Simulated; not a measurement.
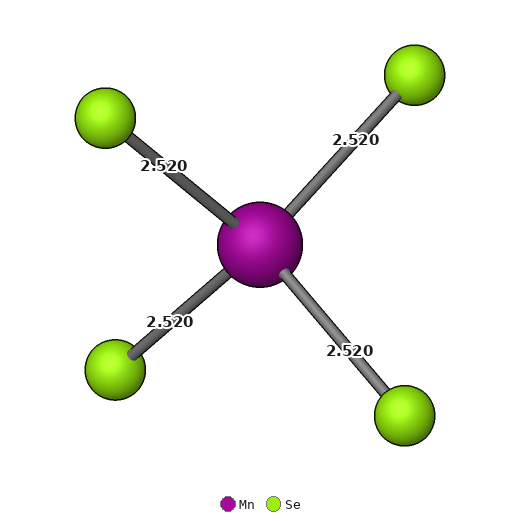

The surroundings of site Mn1 (at 0.000, 0.000, 0.000) in MnSe (F-43m, No. 216), with bond lengths in Å.

Origin of the cell: the input geometry of an electronic-structure calculation (not necessarily at equilibrium).

```
Mn Se
1.0
     5.82000    0.00000    0.00000
     0.00000    5.82000    0.00000
     0.00000    0.00000    5.82000
Mn Se
4 4
Direct
  0.00000 0.00000 0.00000
  0.00000 0.50000 0.50000
  0.50000 0.00000 0.50000
  0.50000 0.50000 0.00000
  0.25000 0.25000 0.25000
  0.25000 0.75000 0.75000
  0.75000 0.25000 0.75000
  0.75000 0.75000 0.25000
```

Bond valence s = exp((R0 − d)/b), R0 fitted to published crystal structures with b = 0.37 Å; R0 in Å: Mn2+–Se 2.310.

### Calculate the bond-valence sum of Mn1 from the bonds drawn.

4 × 0.567 = 2.27 v.u., against a formal valence of 2: overbonded (bonds short for this ion) by 0.27.

### And over the whole structure?

```
site              x, y, z  formal valence  bond-valence sum  difference
 Mn1  0.000, 0.000, 0.000              +2              2.28        0.28
 Se1  0.250, 0.250, 0.250              −2              2.28        0.28
```

These sums include all anions within 5 Å. The global instability index (root mean square of the differences over all atoms) is 0.28 v.u.: above 0.2, which by the usual rule of thumb marks a strained structure, or a parameter that doesn't suit the bond. The cell was not relaxed for this table, and a volume that is off by a few per cent shifts all sums together.

Cost: the calculation behind this (2 atoms in its input) took 11 s of wall time on 2 threads of Arm Neoverse V2, with a peak memory of 0.49 GiB. Launch command: `dft run input.yaml --threads 2 --pin off --max-ram 5120MiB --backend cpu --events-out ev --progress --plain --runs-dir out`. The host was shared with other jobs. The program was a development build.
